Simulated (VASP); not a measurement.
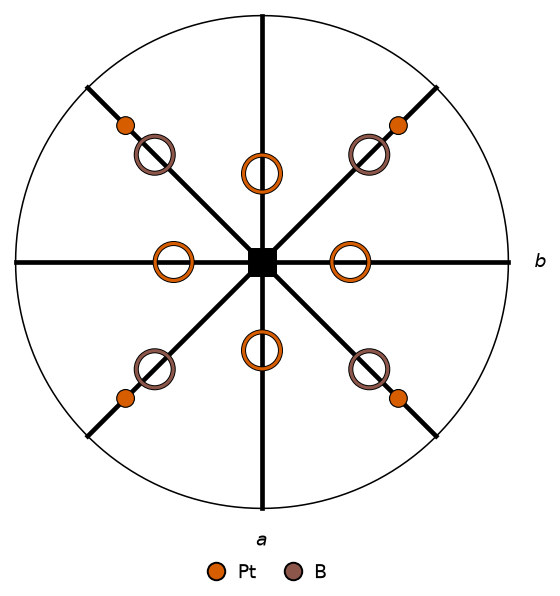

For CeBPt3, coordinates from a relaxation with VASP Kohn-Sham DFT of a periodic cell, PBE, VASP PAW PBE potentials, hard (VASP 6.6.1): directions from one cerium atom at (0, 0, 0.984) to its bonded neighbours, in stereographic projection down c (filled: above the plane of the page or in it, open: below). Geometry calculated from the standardised cell; symmetry tolerance 0.002 Å.

Neighbours are counted up to 3.35 Å for Pt, 3.51 Å for B. The symmetry elements of the site are drawn in: heavy lines are mirror planes (a heavy rim: a mirror in the plane of the page); lens, triangle, square and hexagon are 2-, 3-, 4- and 6-fold axes, a lens in an open square is −4, a triangle in an open hexagon −6; thin dashed diameters join the ends of axes that lie in the page; a small open circle marks inversion.

```
Pt Ce B
1.0
     3.99378    0.00000    0.00000
     0.00000    3.99378    0.00000
     0.00000    0.00000    5.17274
Pt Ce B
3 1 1
Cartesian
  1.9969 0.0000 2.6643
  0.0000 1.9969 2.6643
  1.9969 1.9969 0.6156
  0.0000 0.0000 5.0903
  1.9969 1.9969 3.6660
```

How many neighbours are there, and at what angles?

Answer. 12: 4 Pt at 2.91 Å, 4 Pt at 3.14 Å, 4 B at 3.16 Å. Angles between bonds: 41° (4×), 42° (8×), 53° (4×), 75° (8×), 78° (4×), 79° (2×), 87° (4×), 93° (8×), 96° (8×), 126° (2×), 128° (8×), 152° (2×), 167° (4×).

What is the site's symmetry in the crystal?

Answer. Point group 4mm (C4v), order 8: one fourfold axis, four mirror planes. In No. 99, P4mm this is Wyckoff position 1a.

Time and hardware: the PBE cell relaxation behind this (5 atoms in its input) needed 38 min (wall time) on one MPI rank of Intel Xeon 6975P-C (Granite Rapids). Command: `mpirun -np 1 vasp_std > vasp.out`. The host was shared, so the time is rough.
